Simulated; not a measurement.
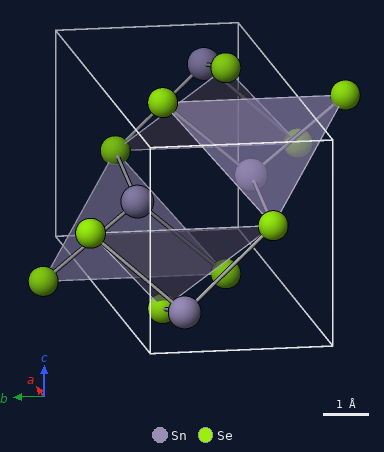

Starting structure of solid SnSe (set up in Pnma). Style: polyhedral. Shown: the cell of the calculation, from a free direction.

The calculation used DFT PBE, scalar-relativistic, plane waves, PAW.

Input file:
```yaml
crystal:
  lattice:
    - [11.6644585, 0.0, 0.0]
    - [0.0, 4.12625095, 0.0]
    - [0.0, 0.0, 4.70090745]
  atoms:
    - { symbol: Sn, position: [0.61878685, 0.75, 0.3765543] }
    - { symbol: Sn, position: [0.88121315, 0.25, 0.8765543] }
    - { symbol: Sn, position: [0.38121315, 0.25, 0.6234457] }
    - { symbol: Sn, position: [0.11878685, 0.75, 0.1234457] }
    - { symbol: Se, position: [0.14855303, 0.25, 0.5091818] }
    - { symbol: Se, position: [0.64855303, 0.25, 0.9908182] }
    - { symbol: Se, position: [0.35144697, 0.75, 0.0091818] }
    - { symbol: Se, position: [0.85144697, 0.75, 0.4908182] }
basis:
  ecutwfc: 420
kpoints:
  mp_grid: { grid: [4, 8, 6] }
hamiltonian:
  xc: pbe
scf:
  occupations: { method: gaussian, width: 0.02 }
output:
  forces: true
  stress: true
  eigenvalues: true
relax:
  adjacent_minimum: "off"
  f_tol: 0.005
  max_steps: 80
  cell: { stress_tol: 0.05 }
```

Command:
```bash
dft run input.yaml --threads 2 --pin off --max-ram 5120MiB --backend cpu --events-out ev --progress --plain --runs-dir out
```

Question: Where does the relaxation end?

Answer: The largest moves relative to the cell, 0.078 Å, are those of Se5, Se6, Se7 and Se8. Se6 goes roughly along [−1 0 −3]. By element the largest moves are Se 0.078 Å, Sn 0.043 Å. The drawn cell changes at constant volume: a 11.664 → 11.785 Å (+1.0 %), b 4.126 → 4.205 Å (+1.9 %), c 4.701 → 4.567 Å (−2.8 %). Among the contacts that change: Sn1–Se6 2.769 → 2.822 Å, Sn1–Se8 2.767 → 2.786 Å. Among the angles between lasting bonds that change: Sn1–Se6–Sn2 104.5° → 101.5°. The space group stays Pnma (No. 62). Over 7 accepted moves (9 points after the start) the energy falls by 5.1 meV per atom. The largest force component goes from 0.17 to 0.003 eV/Å. The pressure goes from 1.06 to −0.01 GPa. The line search rejected the trial step at point 5 of the run, counted from 0. At 1 point the geometry stayed and the basis and grid were re-selected for the new cell (energy shift of less than 0.05 meV per atom at most each time).

After the run, drawn alike:

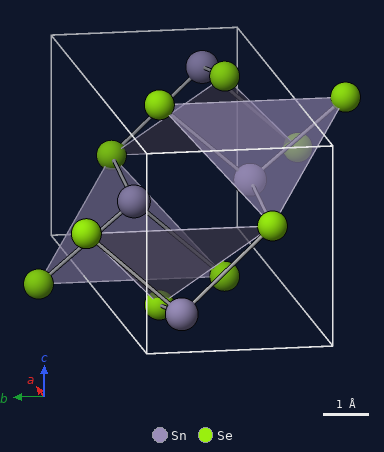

Limits of the set-up: without a dispersion correction the spacing of layers or molecules that only dispersion holds together is unreliable.
